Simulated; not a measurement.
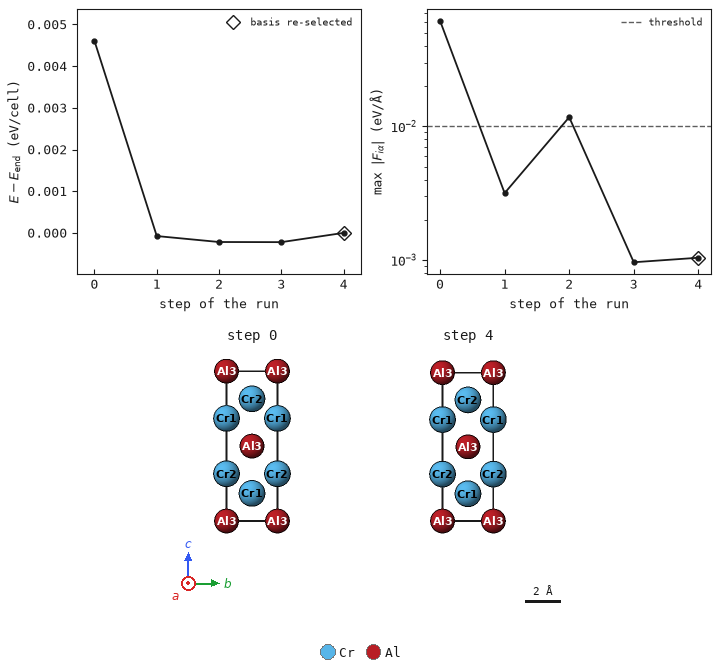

First and last geometry of a relaxation of crystalline AlCr₂ (set up in I4/mmm), with the history of the run. The picture is a spheres-only view of the conventional cell (2 times the calculation's cell), seen along the a axis. Lengths and directions refer to the drawn axes.

The run lets cell and atoms move.

These are results of an electronic-structure code, Kohn-Sham DFT of a periodic cell, PBE with D3(BJ), built-in PAW, not measurements.

Input file:
```yaml
crystal:
  lattice:
    - [-1.465389668, 1.465389668, 4.3128422586]
    - [1.465389668, -1.465389668, 4.3128422586]
    - [1.465389668, 1.465389668, -4.3128422586]
  atoms:
    - { symbol: Cr, position: [0.68450727, 0.68450727, 0.0], spin: 3.0 }
    - { symbol: Cr, position: [0.31549273, 0.31549273, 0.0], spin: 3.0 }
    - { symbol: Al, position: [0.0, 0.0, 0.0] }
hamiltonian:
  xc: pbe
  pseudopotentials: { kind: paw }
  dispersion: d3bj
magnetization:
  spin_polarized: true
kpoints:
  mp_grid: { grid: [13, 13, 13] }
scf:
  occupations: { method: fermi_dirac, width: 0.05 }
output:
  forces: true
  stress: true
  write_density: true
  write_potential: true
  elf: true
  volumetric_format: npy
relax:
  f_tol: 0.01
  max_steps: 40
  cell: { stress_tol: 0.05 }
```

Run as
```bash
dft run input.yaml --threads 2 --pin off --max-ram 5632MiB --backend cpu --events-out ev --progress --plain --runs-dir out
```

**Did the run converge, and what did it change?**

It converged. The energy falls by 4.6 meV per cell of the calculation in 3 accepted moves (4 points after the start). Largest force component: 0.062 eV/Å at the start, 0.001 eV/Å at the end. Pressure: −2.25 GPa at the start and 0.02 GPa at the end. At 1 point the geometry stayed and the basis and grid were re-selected for the new cell (energy shift of 0.2 meV per cell of the calculation at most each time). The largest moves relative to the cell, 0.006 Å, are those of Cr1 and Cr2. Cr1 goes along −c. Al stays in place. The volume changes by −1.3 %, with a = b 2.931 → 2.927 Å (−0.1 %), c 8.626 → 8.539 Å (−1.0 %). Near-neighbour distances that change, for instance: Cr1–Al3 2.721 → 2.700 Å, Cr1–Al3 (another image) 2.613 → 2.598 Å. The space group stays I4/mmm (No. 139). The program noted that the starting moments weren't kept. The run took 52 s on 2 threads of Intel(R) Xeon(R) Platinum 8488C (Sapphire Rapids) (shared host), peak memory 0.64 GiB.

Limits of the set-up: only the magnetic order of this start and cell was tried (total moment 0.0 μB per cell).
